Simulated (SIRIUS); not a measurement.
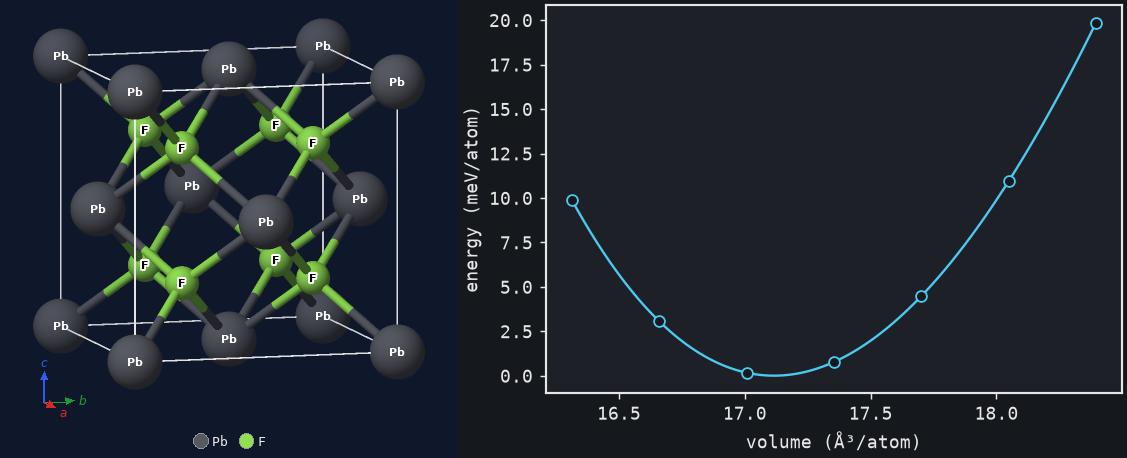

The picture above shows the energy against volume for PbF₂, space group Fm-3m (No. 225). The conventional cell is drawn beside the plot.

The given structure:
```
CELL_PARAMETERS angstrom
0.00000 2.96366 2.96366
2.96366 0.00000 2.96366
2.96366 2.96366 0.00000
ATOMIC_POSITIONS crystal
Pb 0.00000 0.00000 0.00000
F 0.75000 0.75000 0.75000
F 0.25000 0.25000 0.25000
```

Computed with SIRIUS 7.10.0: plane-wave DFT, no spin polarisation; energies at scaled volumes of the given cell, shape and fractions fixed, counted from the fit's minimum, third-order Birch-Murnaghan fit. Level: PBEsol.

| setting | value |
| --- | --- |
| k mesh | 8×8×8 |
| occupations | Fermi–Dirac |
| smearing width | 0.05 eV |
| potentials | dojo sr pbesol 0.4.1 standard |
| wave cutoff | 1152 eV |
| density cutoff | 4606 eV |

This calculation gives: equilibrium volume 17.12 Å³/atom and bulk modulus 76.5 GPa.

Now Pb is replaced by Hg on all its sites, which gives HgF₂ in the same structure. How do these quantities change?

The equilibrium volume falls from 17.12 to 14.11 Å³/atom (−18 %) and the bulk modulus rises from 76.5 to 101.8 GPa (+33 %).

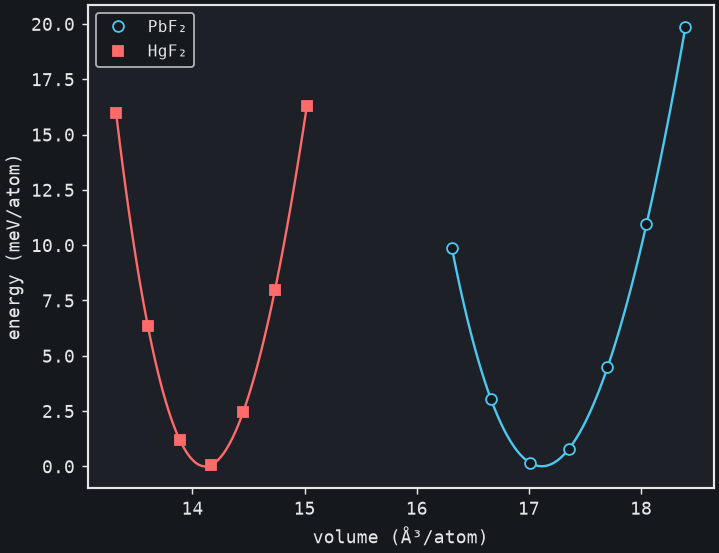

The two results together.

For both, limits of the calculation: spin-orbit coupling left out, heavy elements.

V0 and the bulk modulus come from third-order Birch–Murnaghan fits.

Time and hardware: of two timed runs behind this (PBEsol equation of state; inputs of 3 atoms), the shorter took 7.5 min of wall time and the longer 9.3 min, on one thread of Arm Neoverse V1 or Arm Neoverse V2. The hosts were shared, so the times are rough.
